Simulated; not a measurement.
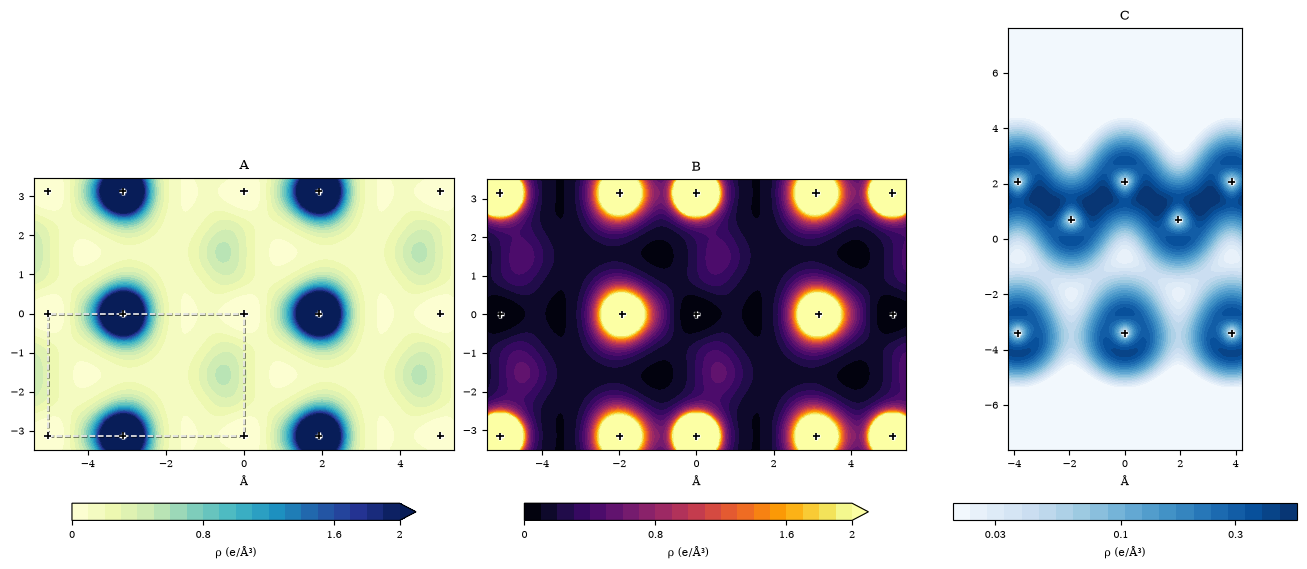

The valence electron density of 3 systems, each on a plane through atoms (crosses mark nuclei in the plane).

These are results of an electronic-structure code, DFT PBE, scalar-relativistic, plane waves, PAW, not measurements.

System 1: Si (slab), the (010) plane of the calculation cell, a cut from vacuum to vacuum. 

System 2: AlN, the (11̄0) plane of the conventional cell. Space group P6₃mc.

System 3: Al₃GaN₄, the (011̄) plane of the conventional cell. Space group Pm; a structure from a database of computed crystals, not necessarily the ambient phase.

Question: Match each panel to its system.

Answer: Panel A is system 2, AlN: the plane holds Al and N. Al–N (1.91 Å): ρ is about 0.66 e/Å³ halfway. Panel B is system 3, Al₃GaN₄: the plane holds Al, Ga and N. Al–N (1.92 Å): the density is about 0.65 e/Å³ at the midpoint. Panel C is system 1, Si: the plane holds Si. Si–Si (2.38 Å): ρ is about 0.53 e/Å³ halfway.

Wall times: PBE single point (6 atoms), 8.6 s on 4 threads; PBE cell relaxation (2 runs, 4 to 8 atoms), 22 to 40 s each on 1 to 4 threads. They ran on various Arm Neoverse and Intel Xeon processors. Each time covers all that its run computed. The hosts were shared with other jobs. The program was a development build.
